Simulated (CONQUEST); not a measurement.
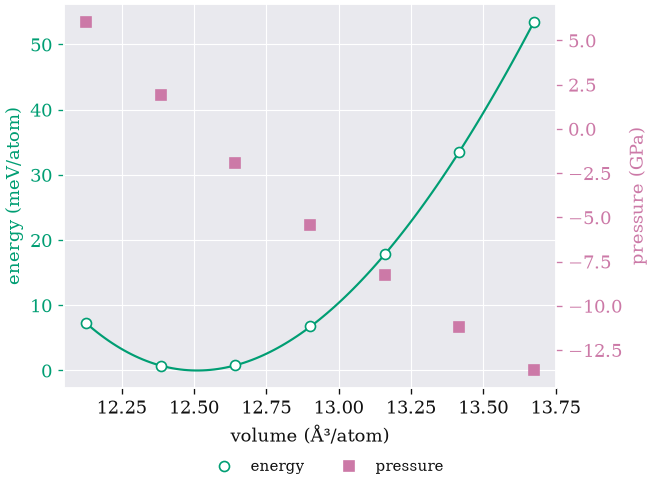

The figure shows the energy and pressure against volume for TiPbO₃, space group P4mm (No. 99).

Cell as given: a = 3.880 Å, b = 3.880 Å, c = 4.286 Å, α = 90.00°, β = 90.00°, γ = 90.00°; 5 atoms.

How it was computed, with CONQUEST 1.3: DFT in numerical atomic orbitals with pseudopotentials, no spin polarisation; energies at scaled volumes of the given cell, shape and fractions fixed, counted from the fit's minimum, third-order Birch-Murnaghan fit. Level: LDA.

- k mesh: 7×7×6
- occupations: Fermi–Dirac
- smearing width: 0.05 eV
- potentials: PseudoDojo NC LDA
- program settings: basis DZP, grid points 48,48,48

The numbers behind the figure:

```json
{"volume (Å³/atom)": "12.13", "energy (meV/atom)": "7.28", "pressure (GPa)": "6.06"}
{"volume (Å³/atom)": "12.39", "energy (meV/atom)": "0.72", "pressure (GPa)": "1.90"}
{"volume (Å³/atom)": "12.64", "energy (meV/atom)": "0.77", "pressure (GPa)": "-1.93"}
{"volume (Å³/atom)": "12.90", "energy (meV/atom)": "6.76", "pressure (GPa)": "-5.46"}
{"volume (Å³/atom)": "13.16", "energy (meV/atom)": "17.83", "pressure (GPa)": "-8.29"}
{"volume (Å³/atom)": "13.42", "energy (meV/atom)": "33.47", "pressure (GPa)": "-11.20"}
{"volume (Å³/atom)": "13.68", "energy (meV/atom)": "53.50", "pressure (GPa)": "-13.66"}
```

Keep in mind: spin-orbit coupling left out, heavy elements; the atomic fractions, and in a volume scan the shape, are frozen while scaling, which makes layered, chain and framework solids too stiff.

Timing: the LDA equation of state behind this took 56 min on one thread of AMD EPYC (Zen 3). The host was shared with other jobs, which can slow a run.
